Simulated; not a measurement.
Crystal: CoN, the geometry relaxed with DFT PBE, scalar-relativistic, plane waves, PAW.

```cif
data_structure
_symmetry_space_group_name_H-M 'P 1'
_symmetry_Int_Tables_number 1
_cell_length_a 4.2480
_cell_length_b 4.2480
_cell_length_c 4.2480
_cell_angle_alpha 90.000
_cell_angle_beta 90.000
_cell_angle_gamma 90.000
_cell_volume 76.66
loop_
_atom_site_label
_atom_site_type_symbol
_atom_site_fract_x
_atom_site_fract_y
_atom_site_fract_z
_atom_site_occupancy
Co1 Co 0.00000 0.00000 0.00000 1
N1 N 0.25000 0.25000 0.75000 1
Co2 Co 0.00000 0.50000 0.50000 1
N2 N 0.25000 0.75000 0.25000 1
Co3 Co 0.50000 0.00000 0.50000 1
N3 N 0.75000 0.25000 0.25000 1
Co4 Co 0.50000 0.50000 0.00000 1
N4 N 0.75000 0.75000 0.75000 1
```

> What does its first Brillouin zone look like, and which path through it is standard?

It has a face-centred cubic lattice (cF; extended symbol cF2). The zone is a truncated octahedron in its combinatorial type: 14 faces (6 with 4 edges, 8 with 6 edges), 36 edges, 24 vertices. Path: Γ–X–U | K–Γ–L–W–X.

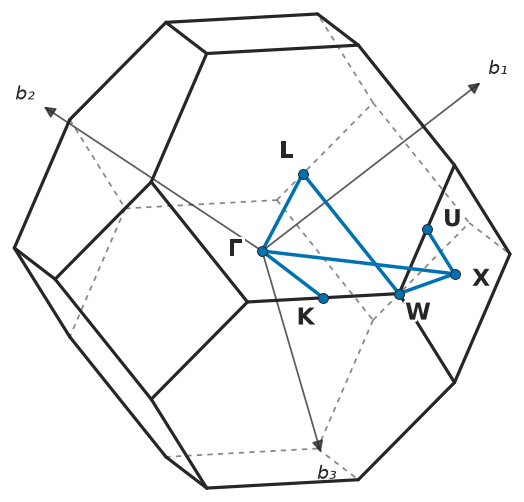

Labels and path follow the convention of Hinuma et al. (2017), as computed by seekpath; the arrows show the directions of the reciprocal primitive vectors b₁, b₂, b₃, in which coordinates are given; lengths include the factor 2π.

```csv
point,k₁,k₂,k₃,length of k (1/Å)
Γ,0,0,0,0.000
X,1/2,0,1/2,1.479
L,1/2,1/2,1/2,1.281
W,1/2,1/4,3/4,1.654
K,3/8,3/8,3/4,1.569
U,5/8,1/4,5/8,1.569
```

Time and hardware: a run of the PBE cell relaxation behind this (2 atoms in its input) took 45 s (wall time) on one thread of Arm Neoverse V1. The command was `dft run input.yaml --threads 1 --pin off --max-ram 2560MiB --backend cpu --events-out ev --progress --plain --runs-dir out`. The host was shared, so the time is rough. The program was a development build.
